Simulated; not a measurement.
## Run report: Si8CO16 (charge +2), geometry relaxation (part 4 of 4)

Continued. System: Si8CO16 (defect cell, 25 atoms in the cell, total charge +2). Method: DFT PBE, scalar-relativistic, plane waves, PAW, no spin polarisation; cutoff 420 eV, 2×2×2 k-mesh, Gaussian smearing of 0.01 eV. The structure derives from a Materials Project entry. It belongs to a series of runs on one base structure; here: C interstitial, charge +2, atoms relaxed at the host's cell.

### Trajectory as extended XYZ, continued
```
25
Lattice="-5.0263 -5.0263 0.0000 5.0263 -5.0263 0.0000 0.0000 0.0000 7.3717" Properties=species:S:1:pos:R:3:forces:R:3 step=17 energy=-14445.77840 accepted=F
Si   -0.5181    0.1333    0.1083    0.0279  -0.0602  -0.1914
Si    2.4854   -2.4445    3.4238    0.5246   0.3284  -0.1201
Si    0.0729   -5.0076   -0.2273    0.0340  -0.2951  -0.3302
Si   -2.9080   -2.8972    4.1597    0.2558   0.1422  -0.4898
Si    0.5127   -2.0272    0.9048   -0.1113  -0.0096  -0.0045
Si    2.4383   -5.0475    5.1260   -0.0697  -0.1556   0.0781
Si    0.1355   -7.3314    1.8124   -0.1358   0.0963   0.2886
Si   -2.8327   -5.4123    5.8668   -0.1721  -0.4379   0.2871
O     0.2225   -3.4480    0.2367    0.0063   0.2688   0.0653
O     2.8047   -6.5715    4.6215    0.0117   0.2024   0.0671
O    -0.1865   -8.5185    0.7657    0.0149  -0.0506  -0.0871
O    -2.8833   -6.5189    4.7103   -0.0158  -0.0677  -0.0875
O     1.4445   -2.1073    2.2019   -0.2155  -0.0307  -0.2236
O     3.5911   -4.6573    6.1994    0.0574   0.0622   0.1178
O     1.3545   -7.8767    2.7715   -0.0094  -0.0211  -0.0339
O    -1.4707   -5.3580    6.7033    0.2347   0.2465   0.1435
O    -0.3132   -4.2479    3.1191   -1.1494   0.7073   0.3765
O     0.9684   -5.1669    5.7951   -0.0844   0.0545   0.1649
O    -1.0859   -7.0332    2.8373   -0.1369  -0.0776   0.0521
O    -4.0490   -5.7858    7.0230   -0.1303  -0.2573   0.3853
O    -0.8332   -1.1061    1.1363   -0.0637  -0.0826   0.0462
O     2.4340   -3.9966    3.8954   -0.0303   0.0547  -0.1616
O     0.5423   -6.0019    0.9754   -0.0521   0.1607  -0.0692
O    -3.3327   -3.9660    5.2790    0.0585   0.1426  -0.0028
C    -1.2516   -3.7149    3.4652    1.1509  -0.9200  -0.2714
25
Lattice="-5.0263 -5.0263 0.0000 5.0263 -5.0263 0.0000 0.0000 0.0000 7.3717" Properties=species:S:1:pos:R:3:forces:R:3 step=18 energy=-14445.84681
Si   -0.5373    0.1324    0.1095    0.0013   0.0127   0.0196
Si    2.4914   -2.4225    3.4204    0.0089  -0.0013  -0.0157
Si    0.0703   -5.0043   -0.2407    0.0055  -0.0058  -0.0086
Si   -2.8557   -2.8964    4.1195   -0.0137   0.0174  -0.0234
Si    0.4801   -2.0283    0.9178   -0.0079   0.0042   0.0043
Si    2.4346   -5.0424    5.1125    0.0037  -0.0039  -0.0117
Si    0.1375   -7.3266    1.8124    0.0212   0.0055   0.0170
Si   -2.8488   -5.4145    5.8909    0.0210  -0.0062  -0.0047
O     0.2201   -3.4359    0.2220    0.0085  -0.0091   0.0110
O     2.8273   -6.5520    4.5878   -0.0184  -0.0184  -0.0107
O    -0.1881   -8.5194    0.7650   -0.0037   0.0035   0.0049
O    -2.8773   -6.5151    4.7222   -0.0112  -0.0003   0.0017
O     1.4190   -2.1053    2.2089    0.0001   0.0046   0.0147
O     3.5743   -4.6431    6.2035    0.0053   0.0036  -0.0153
O     1.3811   -7.8720    2.7432    0.0001  -0.0044   0.0287
O    -1.4835   -5.3124    6.7250   -0.0145  -0.0036   0.0008
O    -0.2906   -4.3348    3.1669   -0.0515   0.0455   0.0070
O     0.9658   -5.1737    5.7889   -0.0009   0.0035   0.0223
O    -1.0820   -7.0311    2.8399   -0.0031  -0.0168  -0.0092
O    -4.0635   -5.7918    7.0528   -0.0012  -0.0088  -0.0052
O    -0.8710   -1.1106    1.1343   -0.0119  -0.0039   0.0028
O     2.4220   -3.9816    3.8827    0.0162  -0.0042   0.0121
O     0.5235   -5.9864    0.9764   -0.0046  -0.0047  -0.0162
O    -3.2908   -3.9528    5.2614    0.0055   0.0151  -0.0203
C    -1.2163   -3.7890    3.4875    0.0452  -0.0238  -0.0060
25
Lattice="-5.0263 -5.0263 0.0000 5.0263 -5.0263 0.0000 0.0000 0.0000 7.3717" Properties=species:S:1:pos:R:3:forces:R:3 step=19 energy=-14445.84805
Si   -0.5399    0.1284    0.1046   -0.0031  -0.0068  -0.0050
Si    2.4950   -2.4176    3.4265   -0.0148  -0.0023   0.0014
Si    0.0788   -5.0004   -0.2346    0.0055  -0.0023  -0.0048
Si   -2.8685   -2.9069    4.1112    0.0121   0.0085   0.0048
Si    0.4831   -2.0229    0.9295    0.0038  -0.0006  -0.0030
Si    2.4354   -5.0442    5.1029    0.0013  -0.0029  -0.0023
Si    0.1317   -7.3317    1.8084    0.0002   0.0015  -0.0048
Si   -2.8424   -5.4137    5.9000    0.0092   0.0008  -0.0001
O     0.2397   -3.4383    0.2442    0.0005   0.0013   0.0032
O     2.8035   -6.5553    4.5680   -0.0054  -0.0009  -0.0025
O    -0.2161   -8.5169    0.7588    0.0007   0.0064   0.0051
O    -2.8648   -6.5233    4.7400   -0.0011  -0.0018  -0.0020
O     1.4128   -2.0838    2.2285    0.0033   0.0005   0.0071
O     3.5918   -4.6624    6.1817    0.0013  -0.0022  -0.0006
O     1.3674   -7.9005    2.7354   -0.0068  -0.0007  -0.0010
O    -1.4781   -5.2976    6.7337   -0.0009  -0.0006   0.0029
O    -0.2902   -4.3170    3.1563    0.0275  -0.0092  -0.0102
O     0.9720   -5.1597    5.7931   -0.0066   0.0013   0.0086
O    -1.0825   -7.0234    2.8384    0.0053   0.0006  -0.0039
O    -4.0564   -5.7891    7.0640   -0.0040   0.0004   0.0021
O    -0.8763   -1.1137    1.1300   -0.0017   0.0013   0.0003
O     2.4281   -3.9806    3.8759    0.0017   0.0029   0.0000
O     0.5312   -5.9961    0.9720   -0.0008  -0.0035  -0.0003
O    -3.2923   -3.9588    5.2602   -0.0011   0.0012  -0.0036
C    -1.2211   -3.7844    3.4819   -0.0262   0.0072   0.0088
25
Lattice="-5.0263 -5.0263 0.0000 5.0263 -5.0263 0.0000 0.0000 0.0000 7.3717" Properties=species:S:1:pos:R:3:forces:R:3 step=20 energy=-14445.84824
Si   -0.5418    0.1259    0.1010   -0.0031  -0.0003   0.0009
Si    2.4944   -2.4132    3.4299    0.0021  -0.0012  -0.0048
Si    0.0841   -4.9999   -0.2311   -0.0008  -0.0046   0.0017
Si   -2.8720   -2.9107    4.1072   -0.0039   0.0023  -0.0075
Si    0.4858   -2.0206    0.9327   -0.0051   0.0027   0.0050
Si    2.4343   -5.0452    5.0978    0.0013   0.0017   0.0021
Si    0.1277   -7.3354    1.8064    0.0002   0.0028   0.0051
Si   -2.8379   -5.4106    5.9053   -0.0011  -0.0006   0.0000
O     0.2517   -3.4395    0.2513    0.0023   0.0004   0.0006
O     2.7954   -6.5544    4.5546   -0.0015   0.0009  -0.0020
O    -0.2301   -8.5163    0.7553    0.0012  -0.0024  -0.0007
O    -2.8583   -6.5218    4.7469    0.0008   0.0011   0.0018
O     1.4089   -2.0735    2.2369   -0.0016   0.0006  -0.0002
O     3.5974   -4.6719    6.1721    0.0000   0.0004   0.0003
O     1.3592   -7.9146    2.7335    0.0036  -0.0029   0.0027
O    -1.4751   -5.2913    6.7408    0.0018   0.0014   0.0015
O    -0.2887   -4.3138    3.1546   -0.0007   0.0002   0.0006
O     0.9736   -5.1585    5.7944    0.0012  -0.0006   0.0012
O    -1.0843   -7.0200    2.8369    0.0003   0.0006   0.0000
O    -4.0532   -5.7864    7.0685    0.0053   0.0012  -0.0023
O    -0.8784   -1.1166    1.1257    0.0008  -0.0019   0.0019
O     2.4261   -3.9770    3.8750   -0.0010  -0.0019   0.0011
O     0.5355   -6.0009    0.9719   -0.0010   0.0014  -0.0027
O    -3.2899   -3.9575    5.2629   -0.0004  -0.0012   0.0007
C    -1.2225   -3.7861    3.4803   -0.0009   0.0002  -0.0070
```

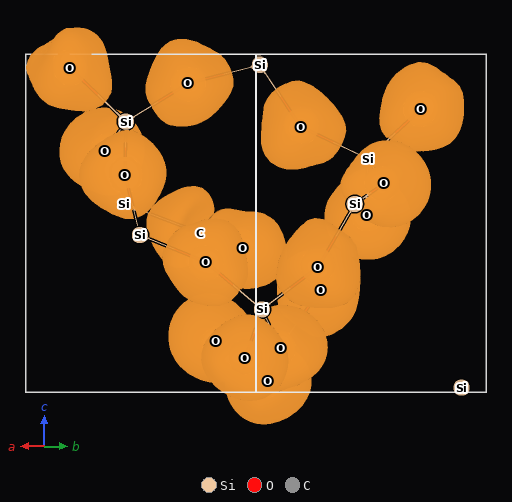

Fig. 1: Isosurface of the electron localisation function at 0.7 (orange), seen along [110]. Only the valence region is drawn (cores and ρ < 0.01 e/Å³ removed). Sticks mark near contacts. The outline is the calculation cell. Values along some short contacts: C–O (1.12 Å): the ELF peaks at about 0.85 between the atoms (inside overlapping PAW spheres, so only a guide); a double or triple bond. Si–O (1.59 Å): the ELF peaks at about 0.85 between the atoms, which marks a shared but strongly polarised pair. In a PAW calculation such maps are meaningful between the atoms, not at the nuclei.

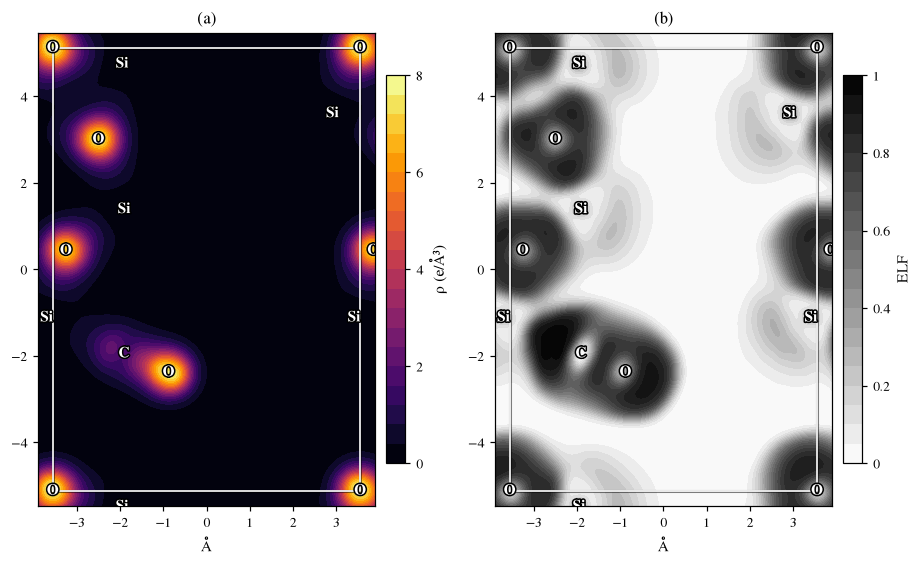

Fig. 2: (a) valence pseudo-density; (b) electron localisation function on the (101̄) plane of the calculation cell. C–O (1.12 Å): ρ is about 4.2 e/Å³ halfway; the ELF peaks at about 0.85 between the atoms (inside overlapping PAW spheres, so only a guide) (a multiple bond by its length, whose ELF region spreads away from the axis). Si–O (1.61 Å): the density is about 1.2 e/Å³ at the midpoint; the ELF peaks at about 0.85 between the atoms (a polar covalent bond). Si–O (1.72 Å): ρ at the midpoint is about 1 e/Å³; the ELF peaks at about 0.90 between the atoms (a polar covalent bond). The density dies away to nearly zero in the voids.

The run was set up as follows.

### Input
```yaml
crystal:
  lattice:
    - [-5.0262972746, -5.0262972746, 0.0]
    - [5.0262972746, -5.0262972746, 0.0]
    - [0.0, 0.0, 7.3717414546]
  atoms:
    - { symbol: Si, position: [0.0244423884, -0.0252998166, -0.0030274083] }
    - { symbol: Si, position: [-0.0030975398, 0.5108349155, 0.4900432334] }
    - { symbol: Si, position: [0.5169862038, 0.4823943126, -0.0231485559] }
    - { symbol: Si, position: [0.5259521484, -0.0067811602, 0.5122473628] }
    - { symbol: Si, position: [0.2287577829, 0.2639549691, 0.2184366787] }
    - { symbol: Si, position: [0.2723864159, 0.7377745175, 0.736641069] }
    - { symbol: Si, position: [0.7411801876, 0.7513485373, 0.2364168905] }
    - { symbol: Si, position: [0.7886513712, 0.231837025, 0.7535096929] }
    - { symbol: O, position: [0.3250426919, 0.4051366181, 0.0766463417] }
    - { symbol: O, position: [0.3479558996, 0.9265287261, 0.6294965032] }
    - { symbol: O, position: [0.8434357268, 0.8985034395, 0.0997312201] }
    - { symbol: O, position: [0.859197403, 0.4052116872, 0.6278305033] }
    - { symbol: O, position: [0.0634958465, 0.3584733906, 0.3396334061] }
    - { symbol: O, position: [0.1187183279, 0.802166024, 0.8863205609] }
    - { symbol: O, position: [0.56888773, 0.8616118842, 0.3408841494] }
    - { symbol: O, position: [0.6204736824, 0.3040937386, 0.8828934253] }
    - { symbol: O, position: [0.502164402, 0.3814507357, 0.4606719172] }
    - { symbol: O, position: [0.4550352675, 0.6395642568, 0.8292625793] }
    - { symbol: O, position: [0.890217585, 0.6808742059, 0.3877496935] }
    - { symbol: O, position: [0.9680783717, 0.1495075253, 0.865601144] }
    - { symbol: O, position: [0.1794037072, 0.0579453431, 0.1432355581] }
    - { symbol: O, position: [0.1808400197, 0.5915483197, 0.5931333859] }
    - { symbol: O, position: [0.6564568427, 0.5764968749, 0.1278228847] }
    - { symbol: O, position: [0.708059928, 0.063803484, 0.6243688607] }
    - { symbol: C, position: [0.4319303307, 0.2368325534, 0.4107096206] }
  host:
    lattice:
      - [-2.5131486373, 2.5131486373, 3.6858707273]
      - [2.5131486373, -2.5131486373, 3.6858707273]
      - [2.5131486373, 2.5131486373, -3.6858707273]
    atoms:
      - { symbol: Si, position: [0.0, 0.0, 0.0] }
      - { symbol: Si, position: [0.75, 0.25, 0.5] }
      - { symbol: O, position: [0.375, 0.2174786056, 0.3424786056] }
      - { symbol: O, position: [0.9674786056, 0.625, 0.8424786056] }
      - { symbol: O, position: [0.7825213944, 0.125, 0.1575213944] }
      - { symbol: O, position: [0.875, 0.0325213944, 0.6575213944] }
total_charge: 2
basis:
  ecutwfc: 420
  xc_grid: 2
kpoints:
  mp_grid: { grid: [2, 2, 2], shift: [0.5, 0.5, 0.5] }
hamiltonian:
  xc: pbe
scf:
  occupations: { method: gaussian, width: 0.01 }
output:
  forces: true
  stress: false
  eigenvalues: true
  charged_corrections:
    defect_position: [0.75, 0.25, 0.25]
    epsilon: [[3.8795, 0.0, 0.0], [0.0, 3.8795, 0.0], [0.0, 0.0, 4.0911]]
  write_density: true
  write_potential: true
  elf: true
  volumetric_format: npy
relax:
  adjacent_minimum: "off"
  f_tol: 0.025
  max_steps: 45
```

Launch command:
```bash
dft run input.yaml --threads 4 --pin off --max-ram 10240MiB --backend cpu --events-out ev --progress --plain --runs-dir out
```

### Results in brief

| quantity | value |
| --- | --- |
| outcome | converged |
| electrons treated | 130 |
| free energy | −14445.8482 eV |
| Fermi energy | 2.840 eV |
| gap on the k-point mesh | 3.65 eV |
| final volume | 372.47 Å³ |
| largest force (length of the vector) at the end | 0.009 eV/Å |
| hardware | 4 threads of Intel Xeon (Granite Rapids), 12 GiB of memory available, shared host |
| wall time | 59 s (CPU time 3.8 min) |
| peak memory | 0.96 GiB |

### Notes

The cell is charged and computed with a neutralising background, so its energy and pressure depend on the cell and aren't those of a real crystal.
